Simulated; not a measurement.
## Electronic structure of Ti$_{3}$Al in real space

```cif
data_structure
_symmetry_space_group_name_H-M 'P 1'
_symmetry_Int_Tables_number 1
_cell_length_a 6.3830
_cell_length_b 6.3830
_cell_length_c 6.3830
_cell_angle_alpha 90.000
_cell_angle_beta 90.000
_cell_angle_gamma 90.000
_cell_volume 260.07
loop_
_atom_site_label
_atom_site_type_symbol
_atom_site_fract_x
_atom_site_fract_y
_atom_site_fract_z
_atom_site_occupancy
Ti1 Ti 0.75000 0.25000 0.25000 1
Ti2 Ti 0.25000 0.75000 0.25000 1
Ti3 Ti 0.25000 0.25000 0.75000 1
Ti4 Ti 0.75000 0.75000 0.75000 1
Ti5 Ti 0.25000 0.25000 0.25000 1
Ti6 Ti 0.75000 0.75000 0.25000 1
Ti7 Ti 0.75000 0.25000 0.75000 1
Ti8 Ti 0.25000 0.75000 0.75000 1
Ti9 Ti 0.00000 0.00000 0.00000 1
Ti10 Ti 0.50000 0.50000 0.00000 1
Ti11 Ti 0.50000 0.00000 0.50000 1
Ti12 Ti 0.00000 0.50000 0.50000 1
Al1 Al 0.50000 0.00000 0.00000 1
Al2 Al 0.00000 0.50000 0.00000 1
Al3 Al 0.00000 0.00000 0.50000 1
Al4 Al 0.50000 0.50000 0.50000 1
```

Space group Fm-3m; a cell that goes back to a database of computed crystals (as listed there, or changed since), not necessarily the ambient phase; spin-polarised.

These are results of DFT PBEsol, scalar-relativistic, plane waves, PAW, not measurements.

The density is the valence pseudo-density of a PAW calculation; it isn't the true density close to the nuclei.

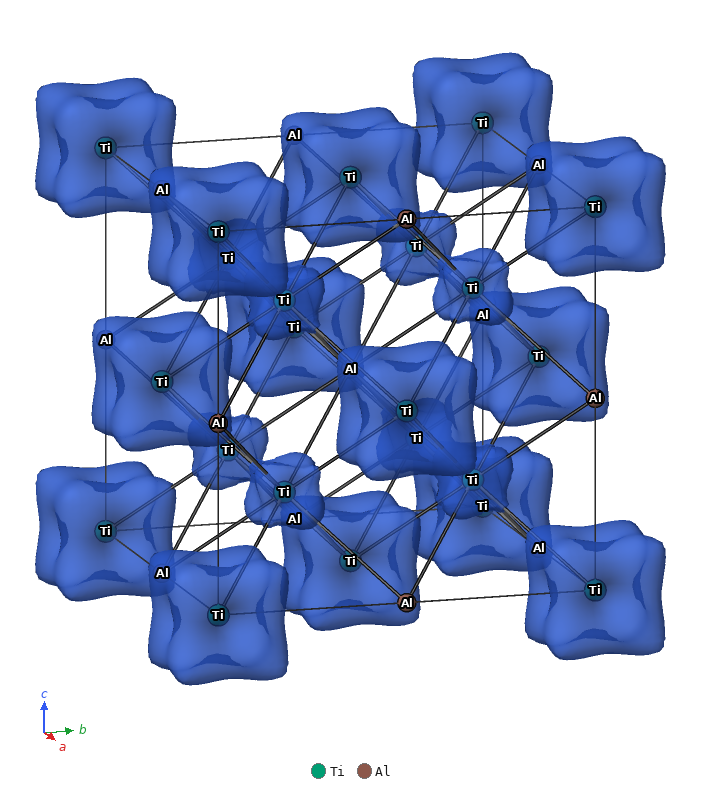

Figure 1. Isosurface of the spin density (up minus down) at +0.05 e/Å³ (blue), seen slightly off an axis. Sticks mark near contacts.

Where is the spin, and how is it ordered?

Answer. The largest spin moments sit on Ti: +0.9 μB (×4) in one cell of 16 atoms, with smaller moments on other sites: Ti (up to +0.21 μB): parallel moments (a ferromagnetic arrangement) in this solution. The cell of the calculation (4 atoms) carries 1.7 μB of net spin moment.

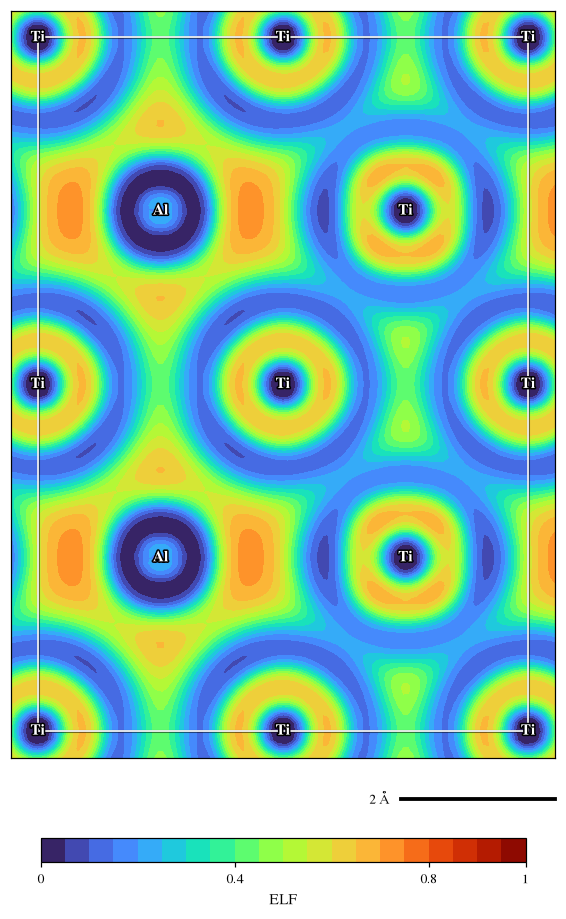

Figure 2. Electron localisation function on the (101) plane of the conventional cell.

Read the bonding off the picture.

Answer. The plane passes through Ti and Al nuclei.
Ti–Ti (2.76 Å): the ELF is about 0.20 at the midpoint (no localised pair shows between them).
Ti–Al (2.76 Å): the ELF is about 0.30 at the midpoint.
The features right at Ti lie inside the PAW spheres, where the map follows smoothed inner orbitals and isn't to be read closely.

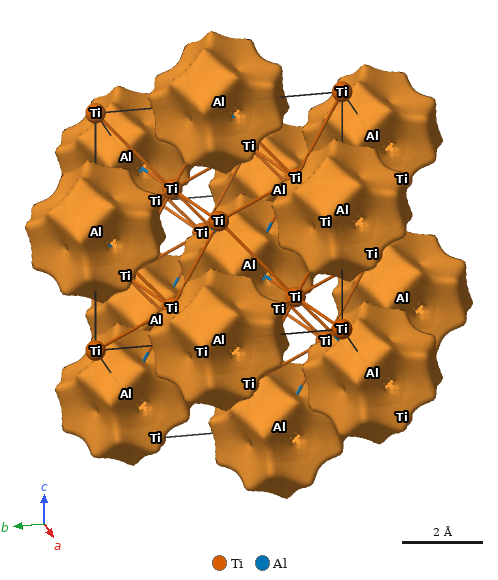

Figure 3. Isosurface of the ELF at 0.55 (orange), seen at an oblique angle. Core shells and regions of very low density are left out. Sticks mark near contacts.

Where are the electrons localised?

Answer. At this value the surface marks out four regions wrapped around Al (the valence shell of each), counted in one cell of 16 atoms. Any copies at cell faces, edges or corners count once.

Does the calculation make it a metal, or give it a gap?

Answer. It is gapless in this calculation (a metal or semimetal).

A run of the PBEsol single point behind this (4 atoms in its input) needed 42 s (wall time) on one thread of Intel Xeon Platinum 8259CL (Skylake/Cascade Lake), with a peak memory of 0.63 GiB. Command: `dft run input.yaml --threads 1 --pin off --max-ram 2560MiB --backend cpu --events-out ev --progress --plain --runs-dir out`. The host was shared with other jobs. The program was a development build.
